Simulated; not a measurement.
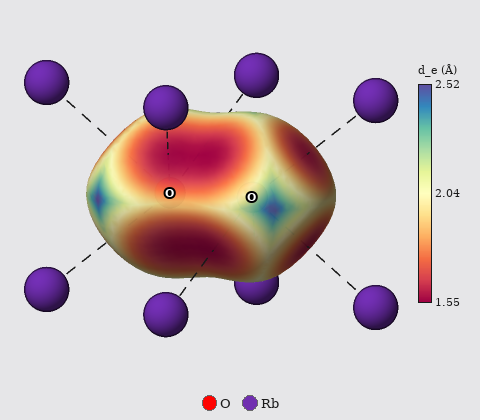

Hirshfeld surface computed for one O₂ unit (covalently bonded non-metal atoms) in RbO (Immm), coloured by d_e. Dashed lines lead to the closest neighbours outside.

The surface is where the fragment's share of the procrystal density (the sum of the densities of spherically averaged neutral Hartree-Fock atoms) equals one half. d_i and d_e are the distances from the surface to the nearest nucleus inside and outside. From Rb on the atoms have core potentials, so only their outer electrons count.

Origin of the cell: a calculation's input that goes back to an entry of the Crystallography Open Database (an earlier step may have relaxed or displaced it).

```cif
data_structure
_symmetry_space_group_name_H-M 'P 1'
_symmetry_Int_Tables_number 1
_cell_length_a 4.2010
_cell_length_b 5.9830
_cell_length_c 7.0750
_cell_angle_alpha 90.000
_cell_angle_beta 90.000
_cell_angle_gamma 90.000
_cell_volume 177.83
loop_
_atom_site_label
_atom_site_type_symbol
_atom_site_fract_x
_atom_site_fract_y
_atom_site_fract_z
_atom_site_occupancy
Rb1 Rb 0.00000 0.00000 0.25000 1
Rb2 Rb 0.00000 0.00000 0.75000 1
O1 O 0.50000 0.12500 0.50000 1
O2 O 0.50000 0.87500 0.50000 1
Rb3 Rb 0.50000 0.50000 0.75000 1
Rb4 Rb 0.50000 0.50000 0.25000 1
O3 O 0.00000 0.62500 0.00000 1
O4 O 0.00000 0.37500 0.00000 1
```

Q: What is the shortest distance from the fragment to an atom outside it?

A: O–Rb, 2.85 Å.

Q: How is the surface shared among contacts (nearest atom inside ··· nearest atom outside)?

A: O···Rb 100 %. The surface faces 8 neighbours with more than 2 % of its area each: 8 Rb.

Q: Give the size and shape of the surface.

A: It encloses about 19.4 Å³, has an area of about 37 Å² and a globularity of 0.94 (1 for a sphere).

Time and hardware: the PBEsol single point behind this (4 atoms in its input) was stopped at its time limit after 21 s of wall time on one thread (processor not recorded). The program was a development build.
